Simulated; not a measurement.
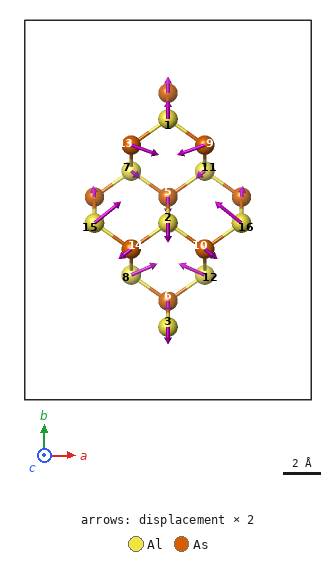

This is a relaxation of a wire of composition AlAs. The starting structure is drawn; purple arrows show the displacements (the part carried along by the change of the cell is left out), magnified 2 times.

Style: ball-and-stick. Shown: the cell of the calculation, with the vacuum cut short, along the c axis.

Case: wire along [1 1 0], 18 atoms a period.

Method: DFT PBEsol, scalar-relativistic, plane waves, PAW. Settings: plane-wave cutoff 420 eV; k-point mesh 1 × 1 × 8; occupations gaussian; smearing width 0.05 eV; collinear spin; cell relaxed at fixed a, b, alpha, beta, gamma; force threshold 0.02 eV/Å; at most 45 steps.

Q: Describe the change and its energy.

A: After 13 accepted moves (16 points after the start) the energy has fallen by 4.002 eV per cell of the calculation. The largest force component goes from 1.5 to 0.012 eV/Å. The line search rejected the trial steps at points 11, 13 of the run, counted from 0. At 1 point the geometry stayed and the basis and grid were re-selected for the new cell (energy shift of 0.5 meV per cell of the calculation at most each time). The largest moves relative to the centre of the atoms, 0.94 Å, are those of Al atoms. Largest moves by element: Al 0.94 Å, As 0.80 Å. Along the periodic axis the drawn cell goes c 4.013 → 3.985 Å (−0.7 %). Near-neighbour distances that change, for instance: As–As 4.013 → 2.500 Å, Al–Al 4.013 → 2.584 Å, Al–As 2.457 → 2.629 Å, Al–As 2.457 → 2.538 Å. Among the angles between lasting bonds that change: As–Al–As 109.5° → 59.0°, Al–As–Al 109.5° → 63.1°, Al–As–Al 109.5° → 75.6°.

Run time: the PBEsol cell relaxation behind this (18 atoms in its input) took 28 min of wall time on 4 threads of Arm Neoverse V1, with a peak memory of 3.6 GiB. Launch command: `dft run input.yaml --threads 4 --pin off --max-ram 11264MiB --backend cpu --events-out ev --progress --plain --runs-dir out`. The host was shared, so the time is rough. The program was a development build.
